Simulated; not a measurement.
## Single-point calculation, with input and output: W20H4CO (part 2 of 2)

Continued. System: W20H4CO (slab, 26 atoms in the cell). Method: DFT PBE+D3(BJ), scalar-relativistic, plane waves, PAW, no spin polarisation; cutoff 420 eV, 3×3×1 k-mesh, Gaussian smearing of 0.1 eV. The structure derives from an entry of the Crystallography Open Database. It belongs to a series of runs on one base structure; here: the whole at its places in the relaxed adsorbed structure.

## Output, continued
```
  k-point 1: bands = ["-69.5685", "-69.5478", "-69.5293", "-69.5133", "-69.5046", "-69.4654", "-69.4535", "-69.4383", "-69.4364", "-69.4293", "-69.4059", "-69.3737", "-69.3329", "-69.3273", "-69.3212", "-69.3157", "-69.3081", "-69.2970", "-69.2816", "-69.2556", "-34.4207", "-34.4029", "-34.3797", "-34.2897", "-34.2734", "-34.2565", "-34.2292", "-34.2077", "-34.1931", "-34.1278", "-34.1171", "-34.0731", "-34.0248", "-33.9943", "-33.9641", "-33.9474", "-33.9376", "-33.9173", "-33.9000", "-33.8423",
      "-33.8208", "-33.8048", "-33.7814", "-33.7725", "-33.7516", "-33.7365", "-33.7281", "-33.7188", "-33.7079", "-33.6656", "-33.6443", "-33.6362", "-33.5806", "-33.5726", "-33.5636", "-33.5290", "-33.5071", "-33.4799", "-33.4394", "-33.4102", "-33.3949", "-33.3901", "-33.3697", "-33.3540", "-33.3293", "-33.3211", "-33.3127", "-33.3055", "-33.2966", "-33.2735", "-33.2528", "-33.2441", "-33.2385", "-33.2180", "-33.1987", "-33.1747", "-33.1484", "-33.1135", "-33.1019", "-33.0852",
      "-18.5930", "-9.6701", "-5.5000", "-4.0682", "-3.6953", "-3.4444", "-2.2644", "-2.0586", "-1.6363", "-1.4309", "-0.8285", "-0.7976", "-0.7651", "-0.7097", "-0.6919", "-0.6116", "-0.3853", "-0.3530", "-0.2107", "-0.1117", "0.1185", "0.1741", "0.2173", "0.2775", "0.5163", "0.5342", "0.6033", "0.8123", "0.8472", "1.0271", "1.3059", "1.3197", "1.3590", "1.4495", "1.4596", "1.6137", "1.7673", "1.8373", "1.8560", "2.0049",
      "2.1247", "2.1588", "2.2483", "2.2884", "2.4992", "2.6861", "2.7116", "2.7536", "2.8793", "2.9271", "2.9812", "3.0106", "3.0534", "3.1667", "3.2582", "3.3359", "3.5372", "3.5846", "3.6798", "3.7111", "3.7312", "3.8200", "3.9373", "4.2295", "4.3459", "4.4584", "4.5668", "4.6455", "4.6639", "4.7685", "4.9013", "5.0127", "5.0786", "5.2439", "5.3409", "5.5056", "5.5593", "5.6267", "5.6872", "5.7024",
      "5.7448", "5.8244", "5.9584", "6.0429", "6.0635", "6.1331", "6.1827", "6.2108", "6.3218", "6.4240", "6.5354", "6.6416", "6.7131", "6.7709", "6.9344", "7.0152", "7.1885"]
  k-point 2: bands = ["-69.5684", "-69.5480", "-69.5291", "-69.5134", "-69.5045", "-69.4654", "-69.4534", "-69.4387", "-69.4376", "-69.4293", "-69.4022", "-69.3758", "-69.3331", "-69.3266", "-69.3217", "-69.3162", "-69.3074", "-69.2977", "-69.2811", "-69.2557", "-34.4114", "-34.4001", "-34.3863", "-34.2913", "-34.2748", "-34.2562", "-34.2339", "-34.2064", "-34.1901", "-34.1292", "-34.1226", "-34.0763", "-34.0269", "-33.9950", "-33.9632", "-33.9478", "-33.9385", "-33.9179", "-33.8991", "-33.8361",
      "-33.8162", "-33.8085", "-33.7826", "-33.7719", "-33.7501", "-33.7357", "-33.7256", "-33.7174", "-33.7062", "-33.6614", "-33.6484", "-33.6374", "-33.5810", "-33.5701", "-33.5608", "-33.5291", "-33.5089", "-33.4771", "-33.4463", "-33.4111", "-33.3947", "-33.3901", "-33.3706", "-33.3529", "-33.3292", "-33.3216", "-33.3130", "-33.3054", "-33.2954", "-33.2754", "-33.2530", "-33.2437", "-33.2384", "-33.2191", "-33.1997", "-33.1761", "-33.1463", "-33.1147", "-33.0991", "-33.0852",
      "-18.5930", "-9.6723", "-5.4937", "-4.0676", "-3.6970", "-3.4451", "-2.2653", "-2.0590", "-1.6258", "-1.4384", "-0.8258", "-0.8062", "-0.7847", "-0.7125", "-0.6936", "-0.6070", "-0.4231", "-0.3647", "-0.1923", "-0.0974", "0.1413", "0.1794", "0.2337", "0.3239", "0.5171", "0.5350", "0.5757", "0.8117", "0.8407", "1.0102", "1.3044", "1.3267", "1.3584", "1.4478", "1.4537", "1.6314", "1.7771", "1.8434", "1.8570", "2.0067",
      "2.1175", "2.1576", "2.2505", "2.2847", "2.4898", "2.6775", "2.7153", "2.7609", "2.8848", "2.9459", "2.9788", "3.0182", "3.0343", "3.1599", "3.2628", "3.3273", "3.5423", "3.5907", "3.6800", "3.7084", "3.7268", "3.7744", "3.9460", "4.2153", "4.3631", "4.4768", "4.5601", "4.6396", "4.6625", "4.7662", "4.8910", "4.9806", "5.0683", "5.2362", "5.3382", "5.4896", "5.5733", "5.6242", "5.6727", "5.7070",
      "5.7375", "5.8250", "5.9532", "6.0379", "6.0628", "6.1360", "6.1847", "6.1968", "6.3191", "6.4228", "6.5270", "6.6445", "6.7103", "6.7982", "6.9006", "7.0368", "7.1587"]
  k-point 4: bands = ["-69.5661", "-69.5413", "-69.5287", "-69.5191", "-69.5086", "-69.4607", "-69.4534", "-69.4421", "-69.4354", "-69.4323", "-69.4083", "-69.3749", "-69.3293", "-69.3249", "-69.3211", "-69.3171", "-69.3100", "-69.2928", "-69.2832", "-69.2564", "-34.3697", "-34.3598", "-34.3450", "-34.2738", "-34.2437", "-34.2327", "-34.2249", "-34.1586", "-34.1294", "-34.1219", "-34.1073", "-34.0845", "-34.0448", "-34.0199", "-34.0020", "-33.9826", "-33.9514", "-33.9483", "-33.9369", "-33.9135",
      "-33.8326", "-33.8241", "-33.7889", "-33.7741", "-33.7521", "-33.7413", "-33.7393", "-33.7178", "-33.7124", "-33.6831", "-33.6705", "-33.6573", "-33.6372", "-33.5951", "-33.5813", "-33.5669", "-33.4477", "-33.4406", "-33.4364", "-33.3981", "-33.3816", "-33.3797", "-33.3683", "-33.3541", "-33.3354", "-33.3135", "-33.3031", "-33.2869", "-33.2736", "-33.2575", "-33.2564", "-33.2439", "-33.2326", "-33.2262", "-33.1882", "-33.1698", "-33.1456", "-33.1234", "-33.1048", "-33.0936",
      "-18.5928", "-9.6714", "-5.4969", "-4.0193", "-3.4492", "-3.1716", "-1.8395", "-1.8219", "-1.6710", "-1.4789", "-1.1236", "-0.8387", "-0.8110", "-0.2658", "-0.1993", "-0.1535", "-0.1229", "-0.0861", "-0.0038", "0.1823", "0.4317", "0.5087", "0.5406", "0.6219", "0.6437", "0.7081", "0.7255", "0.7553", "0.8372", "0.8581", "0.9678", "1.2963", "1.4065", "1.4252", "1.5001", "1.6357", "1.6509", "1.6889", "1.7145", "1.9494",
      "1.9776", "2.0682", "2.0860", "2.0930", "2.1188", "2.1782", "2.2533", "2.2996", "2.3562", "2.4599", "2.4809", "2.5154", "2.6306", "2.7218", "2.7327", "2.8730", "3.1640", "3.2013", "3.4804", "3.5858", "3.6607", "3.6730", "4.0676", "4.1427", "4.1543", "4.2313", "4.3655", "4.4011", "4.4709", "4.5500", "4.7558", "4.8138", "4.8480", "5.0756", "5.2909", "5.3793", "5.4902", "5.6260", "5.6855", "5.8444",
      "5.8727", "5.9134", "5.9380", "6.0221", "6.1146", "6.1715", "6.3599", "6.4107", "6.4318", "6.5549", "6.6265", "6.6588", "6.8139", "6.8852", "7.0218", "7.1182", "7.2631"]
```

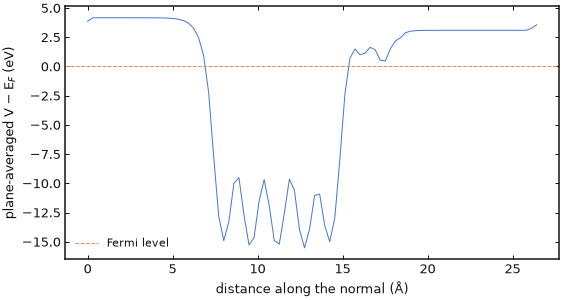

Plane average of the electrostatic potential energy of an electron across the cell, from the Fermi level. The vacuum level lies 3.10 eV above the Fermi level on the upper side and 4.17 eV on the lower.

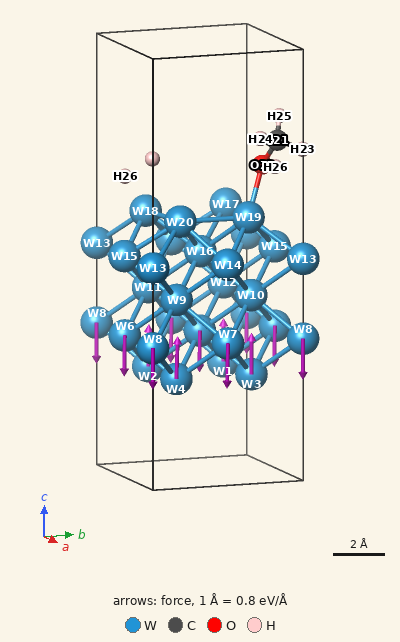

Forces on the atoms as pink arrows (ball-and-stick view of the cell of the calculation, with the vacuum cut short, seen slightly off an axis; atoms are numbered from 1 in the order of the input); the smallest are left out. The largest act on W7 (1.45 eV/Å); W1 (1.37 eV/Å); W4 (1.37 eV/Å); W2 (1.34 eV/Å), among others. The geometry is not a stationary point of this energy.

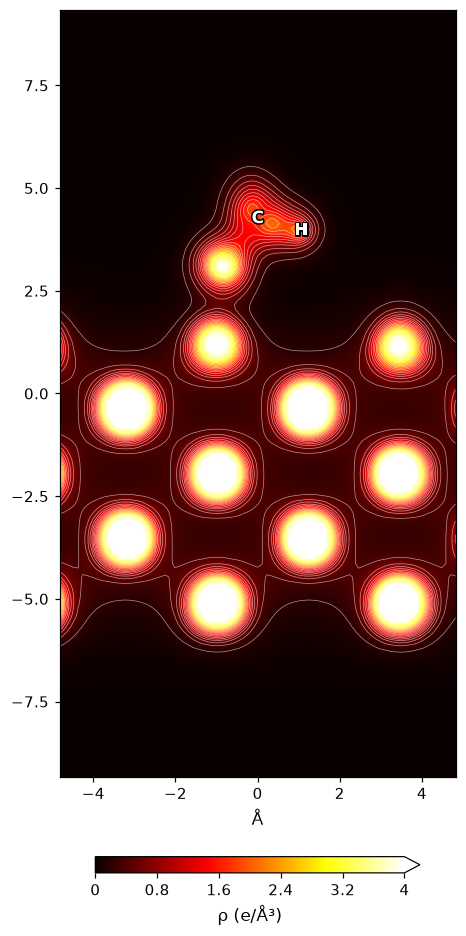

Valence electron density on the (11̄0) plane of the calculation cell, a cut from vacuum to vacuum. The section cuts through C and H sites. C–H (1.10 Å): ρ at the midpoint is about 2 e/Å³. The density dies away to nearly zero in the vacuum. The fields are those of the smooth PAW valence density.

## Summary

| quantity | value |
| --- | --- |
| outcome | converged |
| electrons treated | 294 |
| free energy | −208568.5264 eV |
| work function, top face | 3.10 eV |
| work function, bottom face | 4.17 eV |
| Fermi energy | 4.494 eV |
| gap on the k-point mesh | none (metallic) |
| work function (upper face) | 3.10 eV |
| largest force (length of the vector) | 1.450 eV/Å |
| wall time | 34 s (CPU time 2.3 min) |
| peak memory | 3.4 GiB |

## Remarks

Spin–orbit coupling is left out, which matters for W.

Hardware used: 4 threads of Arm Neoverse V2. The host was shared with other jobs. The program was a development build.
